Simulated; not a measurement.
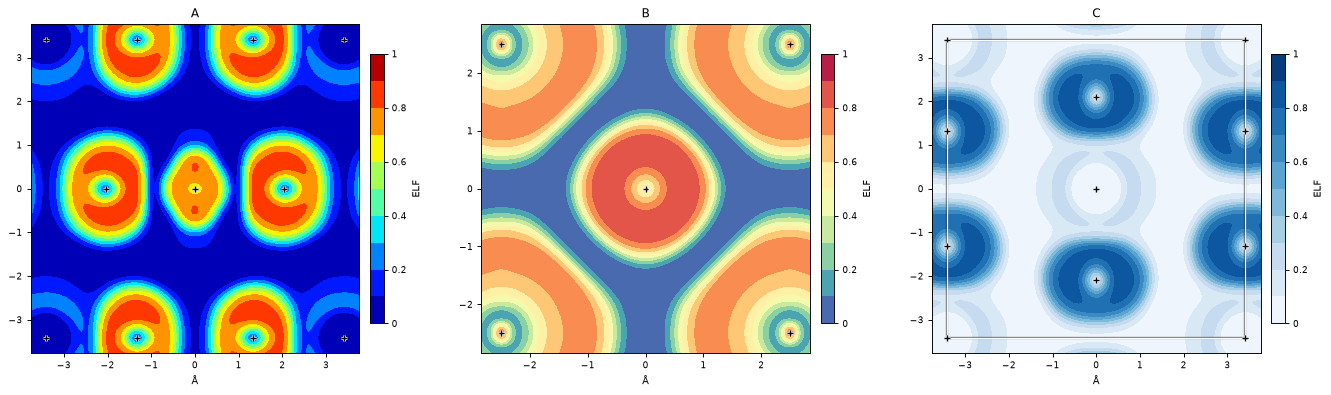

The electron localisation function of 3 systems, each on a plane through atoms (crosses mark nuclei in the plane).

Theory: DFT PBE, scalar-relativistic, plane waves, PAW.

System 1: VSn7O16 (cell charge −1, with a compensating background) (cell with a defect), the (001) plane of the calculation cell. Spin-polarised.

System 2: KI, the (001) plane of the conventional cell. Space group I4/mmm; changed on purpose from its base cell (strain +0.000 along x and y, -0.040 along z, atoms carried along).

```
K I
1.0
     3.52455   -3.52455    0.00000
     3.52455    3.52455    0.00000
     0.00000    0.00000    6.76714
K I
2 2
Cartesian
  0.0000 0.0000 0.0000
  3.5246 0.0000 3.3836
  3.5246 0.0000 0.0000
  0.0000 0.0000 3.3836
```

System 3: SnO2, the (001) plane of the calculation cell. Space group P4₂/mnm; a structure from a database of computed crystals, not necessarily the ambient phase.

Q: Match each panel to its system.

A: Panel A is system 1, VSn7O16: the plane holds V, Sn and O. V–O (2.04 Å): the ELF peaks at about 0.85 in the valence shell of O, 0.6 Å from its nucleus, and is about 0.15 at the midpoint (no shared electron pair shows on this line). Panel B is system 2, KI: the plane holds K and I. K–I (3.52 Å): the ELF peaks at about 0.80 in the valence shell of I, 1.3 Å from its nucleus, and drops to about 0.05 between the two atoms (a closed-shell, largely ionic contact). Panel C is system 3, SnO2: the plane holds Sn and O. Sn–O (2.09 Å): the ELF peaks at about 0.80 in the valence shell of O, 0.6 Å from its nucleus, and is about 0.25 at the midpoint (no localised pair shows between them).

Run times: of two of the runs behind this (PBE single point; inputs of 2 to 24 atoms), the shorter took 3.9 s of wall time and the longer 4.1 s, on 1 to 4 threads of Arm Neoverse V1 or Intel Xeon Platinum 8488C (Sapphire Rapids). Launch command of the longer: `dft run input.yaml --threads 4 --pin off --max-ram 10240MiB --backend cpu --events-out ev --progress --plain --runs-dir out`. The hosts were shared, so the times are rough. The program was a development build.
